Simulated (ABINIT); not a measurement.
Geometry relaxation of Si (part 1 of 3)

System: Si (4 atoms in the cell).
Method: Kohn-Sham DFT of a periodic cell, LDA, JTH PAW LDA v2.0, no spin polarisation (ABINIT 10.8.3).

The structure derives from a Materials Project entry.

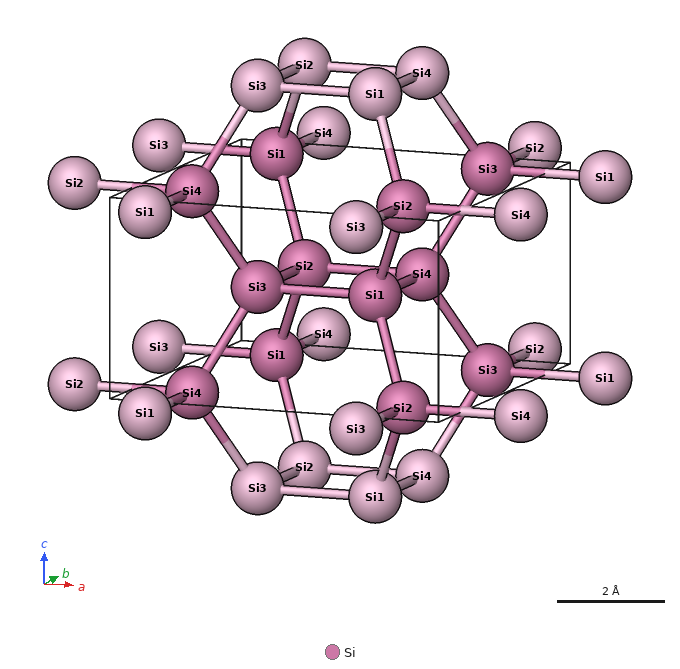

*The starting structure (ball-and-stick view of the cell 2 times as large as that of the calculation, set on its symmetry axes, seen slightly off an axis; neighbours outside the cell are drawn fainter; atoms are numbered from 1 in the order of the input). An atom can appear more than once, as a periodic image.*

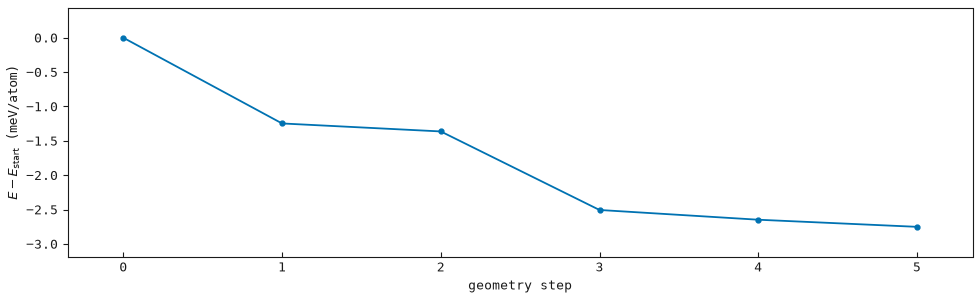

*Progress of the relaxation, step by step (steps are counted from 0).*

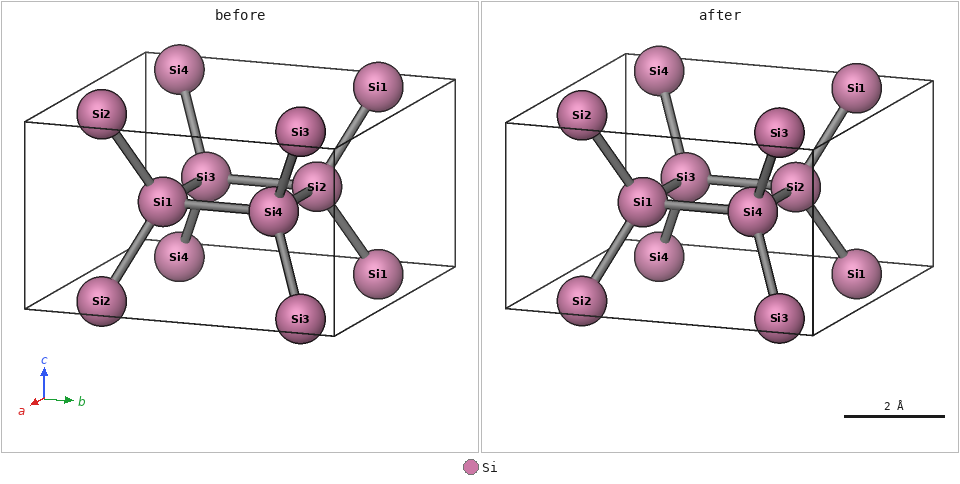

*Before (left) and after (right) the relaxation, at one scale (ball-and-stick view of the cell 2 times as large as that of the calculation, set on its symmetry axes, seen slightly off an axis).*

The energy falls by 2.8 meV per atom in 5 geometry steps. Largest force component: 0.017 eV/Å at the start, 0.00037 eV/Å at the end. The atoms keep their places relative to the cell (all moves are under 0.005 Å). Cell: a = b 6.651 → 6.604 Å (−0.7 %), c 3.845 → 3.814 Å (−0.8 %). Volume −2.2 %. Among the contacts that change: Si1–Si2 2.343 → 2.325 Å, Si1–Si3 2.378 → 2.362 Å. The space group stays I4/mmm (No. 139). (Atoms are counted from 1 in the order of the input.)

These pictures come from the run below.

Input:
```
# Pseudopotentials
pp_dirpath "./"
pseudos "Si.LDA_PW-JTH.xml"

# Structure
acell 3*1.0 Angstrom
rprim
    -3.3254442900     3.3254442900     1.9223856600
     3.3254442900    -3.3254442900     1.9223856600
     3.3254442900     3.3254442900    -1.9223856600
ntypat 1
znucl 14
natom 4
typat 1 1 1 1
xred
     0.8211989400     0.1788010600     0.0000000000
     0.1788010600     0.8211989400     0.0000000000
     0.8211989400     0.8211989400     0.6423978800
     0.1788010600     0.1788010600     0.3576021200
chkprim 0
chksymtnons 0
tolsym 1.0e-6

# Plane-wave basis
ecut 15.0
pawecutdg 30.0

# k points
kptopt 1
ngkpt 8 8 8
nshiftk 1
shiftk 0.0 0.0 0.0

# Exchange and correlation
ixc 7

# Bands and occupations
nband 12
occopt 3
tsmear 0.00183747

# SCF cycle
nstep 100
tolvrs 1.0e-9

# Output
iomode 3
prtwf 0
prtden 0
prteig 0
prtebands 0

# Relaxation
ionmov 22
ntime 60
tolmxf 0.0002
optcell 2
dilatmx 1.08
ecutsm 0.5
```

Launched with:
```bash
abinit run.abi > log 2>&1
```

Log:
```
.Version 10.8.3 of ABINIT
 Symmetries : space group I4/m m m (#139); Bravais tI (body-center tetrag.)
================================================================================
 Values of the parameters that define the memory need of the present run
     intxc =       0    ionmov =      22      iscf =      17    lmnmax =       8
     lnmax =       4     mgfft =      40  mpssoang =       2    mqgrid =    3001
     natom =       4  nloc_mem =       2    nspden =       1   nspinor =       1
    nsppol =       1      nsym =      16    n1xccc =       1    ntypat =       1
    occopt =       3   xclevel =       1
       mpw =        2036          nfft =       64000          nkpt =          59
 PAW method is used; the additional fine FFT grid is defined by:
   mgfftf=        54    nfftf =    157464
================================================================================
================================================================================

--------------------------------------------------------------------------------
------------- Echo of variables that govern the present computation ------------
--------------------------------------------------------------------------------
 -outvars: echo values of preprocessed input variables --------
            acell      1.8897261259E+00  1.8897261259E+00  1.8897261259E+00 Bohr
              amu      2.80855000E+01
          chkprim           0
      chksymtnons           0
          dilatmx      1.08000000E+00
             ecut      1.50000000E+01 Hartree
           ecutsm      5.00000000E-01 Hartree
           ionmov          22
                       outvar_i_n : Printing only first  50 k-points.
              ixc           7
                       outvar_i_n : Printing only first  50 k-points.
         kptrlatt        8    0    0      0    8    0      0    0    8
          kptrlen      5.81245185E+01
            natom           4
            nband          12
            ngfft          40      40      40
          ngfftdg          54      54      54
             nkpt          59
            nstep         100
             nsym          16
            ntime          60
           ntypat           1
                       prtocc : prtvol=0, do not print more k-points.
           occopt           3
          optcell           2
        pawecutdg      3.00000000E+01 Hartree
           prtden           0
        prtebands           0
           prteig           0
            prtwf           0
            rprim     -3.3254442900E+00  3.3254442900E+00  1.9223856600E+00
                       3.3254442900E+00 -3.3254442900E+00  1.9223856600E+00
                       3.3254442900E+00  3.3254442900E+00 -1.9223856600E+00
          spgroup         139
           tolmxf      2.00000000E-04
           tolsym      1.00000000E-06
           tolvrs      1.00000000E-09
           tsmear      1.83747000E-03 Hartree
            typat      1  1  1  1
           useylm           1
                       outvars : Printing only first  50 k-points.
           xangst     -2.1362583620E+00  2.1362583620E+00  1.9223856600E+00
                       2.1362583620E+00 -2.1362583620E+00  1.9223856600E+00
                       2.1362583620E+00  2.1362583620E+00  1.9223856600E+00
                       1.1891859280E+00  1.1891859280E+00 -3.0207193571E-17
            xcart     -4.0369432383E+00  4.0369432383E+00  3.6327824058E+00
                       4.0369432383E+00 -4.0369432383E+00  3.6327824058E+00
                       4.0369432383E+00  4.0369432383E+00  3.6327824058E+00
                       2.2472357168E+00  2.2472357168E+00 -5.7083322881E-17
             xred      8.2119894000E-01  1.7880106000E-01  3.4564098129E-17
                       1.7880106000E-01  8.2119894000E-01 -6.7868644241E-18
                       8.2119894000E-01  8.2119894000E-01  6.4239788000E-01
                       1.7880106000E-01  1.7880106000E-01  3.5760212000E-01
            znucl       14.00000

================================================================================

 chkinp: Checking input parameters for consistency.

================================================================================
== DATASET  1 ==================================================================

--- !DatasetInfo
iteration_state: {dtset: 1, }
dimensions: {natom: 4, nkpt: 59, mband: 12, nsppol: 1, nspinor: 1, nspden: 1, mpw: 2036, }
cutoff_energies: {ecut:  15.0, pawecutdg:  30.0, }
electrons: {nelect:   1.60000000E+01, charge:   0.00000000E+00, occopt:   3.00000000E+00, tsmear:   1.83747000E-03, }
meta: {optdriver: 0, ionmov: 22, optcell: 2, iscf: 17, paral_kgb: 0, }
...

 Exchange-correlation functional for the present dataset will be:
  LDA: Perdew-Wang 92 LSD fit to Ceperley-Alder data - ixc=7
  J.P.Perdew and Y.Wang, PRB 45, 13244 (1992)

 Real(R)+Recip(G) space primitive vectors, cartesian coordinates (Bohr,Bohr^-1):
 R(1)= -6.2841790  6.2841790  3.6327824  G(1)=  0.0000000  0.0795649  0.1376355
 R(2)=  6.2841790 -6.2841790  3.6327824  G(2)=  0.0795649  0.0000000  0.1376355
 R(3)=  6.2841790  6.2841790 -3.6327824  G(3)=  0.0795649  0.0795649  0.0000000
 Unit cell volume ucvol=  5.7384746E+02 bohr^3
 Angles (23,13,12)=  9.82312295E+01  9.82312295E+01  1.35533751E+02 degrees

 Coarse grid specifications (used for wave-functions):

 getcut: wavevector=  0.0000  0.0000  0.0000  ngfft=  40  40  40
         ecut(hartree)=     17.496   => boxcut(ratio)=   2.21306

 getcut : COMMENT -
  Note that boxcut > 2.2 ; recall that boxcut=Gcut(box)/Gcut(sphere) = 2
  is sufficient for exact treatment of convolution.
  Such a large boxcut is a waste : you could raise ecut
  e.g. ecut=   21.422164 Hartrees makes boxcut=2

 Fine grid specifications (used for densities):

 getcut: wavevector=  0.0000  0.0000  0.0000  ngfft=  54  54  54
         ecut(hartree)=     34.992   => boxcut(ratio)=   2.11238

--- Pseudopotential description ------------------------------------------------
- pspini: atom type   1  psp file is ./Si.LDA_PW-JTH.xml
 Pseudopotential format is: paw10
 basis_size (lnmax)=  4 (lmn_size=  8), orbitals=   0   0   1   1
 Spheres core radius: rc_sph= 1.90944987
 Shapefunction is BESSEL type: shapef(r,l)=aa(1,l)*jl(q(1,l)*r)+aa(2,l)*jl(q(2,l)*r)
 Radius for shape functions =  1.60149249
 Compensation charge density is not taken into account in XC energy/potential

   2.50895349E+02                                ecore*ucvol(ha*bohr**3)
--------------------------------------------------------------------------------

================================================================================

=== [ionmov=22] Limited-memory Broyden-Fletcher-Goldfarb-Shanno method
================================================================================

--- Iteration: ( 1/60) Internal Cycle: (1/1)
--------------------------------------------------------------------------------

---SELF-CONSISTENT-FIELD CONVERGENCE--------------------------------------------

--- !BeginCycle
iteration_state: {dtset: 1, itime: 1, icycle: 1, }
solver: {iscf: 17, nstep: 100, nline: 4, wfoptalg: 10, }
tolerances: {tolvrs: 1.00E-09, }
...

     iter   Etot(hartree)      deltaE(h)  residm     nres2
 ETOT  1  -16.061444084504    -1.606E+01 2.032E-02 6.964E+00
 ETOT  2  -16.066040871179    -4.597E-03 4.773E-03 1.096E+00
 ETOT  3  -16.062412767158     3.628E-03 8.623E-04 2.539E-02
 ETOT  4  -16.062516663335    -1.039E-04 6.014E-04 7.246E-03
 ETOT  5  -16.062534548383    -1.789E-05 4.635E-04 1.859E-04
 ETOT  6  -16.062538631459    -4.083E-06 1.464E-04 4.546E-05
 ETOT  7  -16.062539439651    -8.082E-07 1.175E-04 3.165E-06
 ETOT  8  -16.062539624052    -1.844E-07 1.451E-04 5.870E-07
 ETOT  9  -16.062539670192    -4.614E-08 9.263E-05 3.338E-08
 ETOT 10  -16.062539682500    -1.231E-08 9.424E-05 1.258E-08
 ETOT 11  -16.062539685685    -3.185E-09 4.233E-05 7.612E-10

 At SCF step   11       nres2   =  7.61E-10 < tolvrs=  1.00E-09 =>converged.

 Cartesian components of stress tensor (hartree/bohr^3)
  sigma(1 1)=  6.10094537E-05  sigma(3 2)=  0.00000000E+00
  sigma(2 2)=  6.10094537E-05  sigma(3 1)=  0.00000000E+00
  sigma(3 3)=  6.84564630E-05  sigma(2 1)=  0.00000000E+00

--- !ResultsGS
iteration_state: {dtset: 1, itime: 1, icycle: 1, }
comment   : Summary of ground state results
lattice_vectors:
- [ -6.2841790,   6.2841790,   3.6327824, ]
- [  6.2841790,  -6.2841790,   3.6327824, ]
- [  6.2841790,   6.2841790,  -3.6327824, ]
lattice_lengths: [   9.60099,    9.60099,    9.60099, ]
lattice_angles: [ 98.231,  98.231, 135.534, ] # degrees, (23, 13, 12)
lattice_volume:   5.7384746E+02
convergence: {deltae: -3.185E-09, res2:  7.612E-10, residm:  4.233E-05, diffor: null, }
etotal    :  -1.60625397E+01
entropy   :   0.00000000E+00
fermie    :   1.83705712E-01
cartesian_stress_tensor: # hartree/bohr^3
- [  6.10094537E-05,   0.00000000E+00,   0.00000000E+00, ]
- [  0.00000000E+00,   6.10094537E-05,   0.00000000E+00, ]
- [  0.00000000E+00,   0.00000000E+00,   6.84564630E-05, ]
pressure_GPa:  -1.8680E+00
xred      :
- [  8.2120E-01,   1.7880E-01,   3.4564E-17, Si]
- [  1.7880E-01,   8.2120E-01,  -6.7869E-18, Si]
- [  8.2120E-01,   8.2120E-01,   6.4240E-01, Si]
- [  1.7880E-01,   1.7880E-01,   3.5760E-01, Si]
cartesian_forces: # hartree/bohr
- [ -3.31024245E-04,   3.31024245E-04,  -3.75300069E-20, ]
- [  3.31024245E-04,  -3.31024245E-04,   4.65243188E-20, ]
- [  3.31024245E-04,   3.31024245E-04,   1.37598492E-20, ]
- [ -3.31024245E-04,  -3.31024245E-04,  -2.27541611E-20, ]
force_length_stats: {min:   4.68138977E-04, max:   4.68138977E-04, mean:   4.68138977E-04, }
...

 Integrated electronic density in atomic spheres:
 ------------------------------------------------
 Atom  Sphere_radius  Integrated_density
    1        1.90945          1.55392378
    2        1.90945          1.55392378
    3        1.90945          1.55392378
    4        1.90945          1.55392378

---OUTPUT-----------------------------------------------------------------------

 Cartesian coordinates (xcart) [bohr]
 -4.03694323827364E+00  4.03694323827364E+00  3.63278240577247E+00
  4.03694323827364E+00 -4.03694323827364E+00  3.63278240577247E+00
  4.03694323827364E+00  4.03694323827363E+00  3.63278240577247E+00
  2.24723571679022E+00  2.24723571679022E+00 -5.70833228811384E-17
 Reduced coordinates (xred)
  8.21198940000000E-01  1.78801060000000E-01  3.45640981286893E-17
  1.78801060000000E-01  8.21198940000000E-01 -6.78686442408233E-18
  8.21198940000000E-01  8.21198940000000E-01  6.42397880000000E-01
  1.78801060000000E-01  1.78801060000000E-01  3.57602120000000E-01
 Cartesian forces (fcart) [Ha/bohr]; max,rms= 3.31024E-04 2.70280E-04 (free atoms)
 -3.31024244927578E-04  3.31024244927578E-04 -3.75300069038588E-20
  3.31024244927578E-04 -3.31024244927578E-04  4.65243188385777E-20
  3.31024244927578E-04  3.31024244927578E-04  1.37598491545837E-20
 -3.31024244927578E-04 -3.31024244927578E-04 -2.27541610893026E-20
 Gradient of E wrt nuclear positions in reduced coordinates (gred)
 -4.16043118717957E-03  4.16043118717957E-03 -2.58101320538788E-19
  4.16043118717957E-03 -4.16043118717957E-03  2.90775698687264E-19
 -1.71749509684785E-19  7.17764338550752E-20 -4.16043118717957E-03
 -4.32272907093291E-20  2.08549122835991E-19  4.16043118717958E-03
 Scale of Primitive Cell (acell) [bohr]
  1.88972612590778E+00  1.88972612590778E+00  1.88972612590778E+00
 Real space primitive translations (rprimd) [bohr]
 -6.28417895506386E+00  6.28417895506386E+00  3.63278240577247E+00
  6.28417895506386E+00 -6.28417895506386E+00  3.63278240577247E+00
  6.28417895506386E+00  6.28417895506386E+00 -3.63278240577247E+00
 Unitary Cell Volume (ucvol) [Bohr^3]=  5.73847461511842E+02
 Angles (23,13,12)= [degrees]
  9.82312294930638E+01  9.82312294930638E+01  1.35533750827602E+02
 Lengths [Bohr]
  9.60098527684659E+00  9.60098527684659E+00  9.60098527684659E+00
 Stress tensor in cartesian coordinates (strten) [Ha/bohr^3]
  6.10094537283996E-05  0.00000000000000E+00  0.00000000000000E+00
  0.00000000000000E+00  6.10094537283996E-05  0.00000000000000E+00
  0.00000000000000E+00  0.00000000000000E+00  6.84564630285210E-05
 Total energy (etotal) [Ha]= -1.60625396856846E+01

--- Iteration: ( 2/60) Internal Cycle: (1/1)
--------------------------------------------------------------------------------

---SELF-CONSISTENT-FIELD CONVERGENCE--------------------------------------------
```

Run time: the LDA cell relaxation behind this (4 atoms in its input) took 4 min on one thread of Arm Neoverse V2. The host was shared, so the time is rough.
